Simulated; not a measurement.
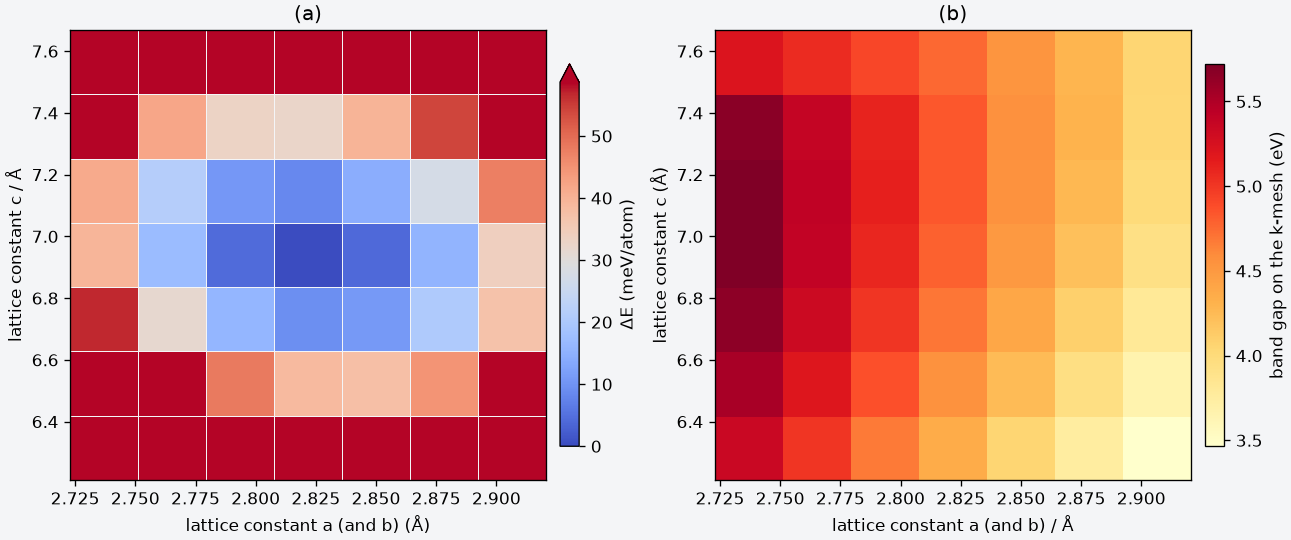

Al₂O₃ (P-6m2, No. 187; 5 atoms in the cell). The energy is mapped over the lattice constants a and c of the conventional cell. First axis: lattice constant a (and b). Second axis: lattice constant c. Nothing is relaxed (fractional coordinates fixed). The scan uses a 7 × 7 grid. Energies: meV/atom, counted from the lowest grid point. The calculation used DFT LDA+D3(BJ), scalar-relativistic, plane waves, PAW. Settings: cutoff 520 eV, k-mesh 9×9×4 in the order of the run's cell vectors, gaussian smearing 0.05 eV, no spin polarisation.

Panel (a) is the energy and panel (b) the computed band gap on the k-mesh on the same grid.

The picture shows one coloured cell a grid point, one colour for all values above the top of the scale.

How does the band gap on the k-mesh vary over the map, and what is it at the lowest grid point?

It runs from 3.46 eV at lattice constant a (and b) = 2.906 Å, lattice constant c = 6.315 Å to 5.72 eV at lattice constant a (and b) = 2.737 Å, lattice constant c = 7.148 Å. At the lowest grid point, lattice constant a (and b) = 2.822 Å, lattice constant c = 6.940 Å, it is 4.79 eV.

PAW datasets: the set soft_1.

Timing: the run behind this (5 atoms in its input) needed 6.4 min of wall time on one thread of Arm Neoverse N1. The command was `dft run input.yaml --threads 1 --pin off --max-ram 2048MiB --backend cpu --events-out ev --progress --plain --runs-dir out`. The host was shared, so the time is rough. The program was a development build.
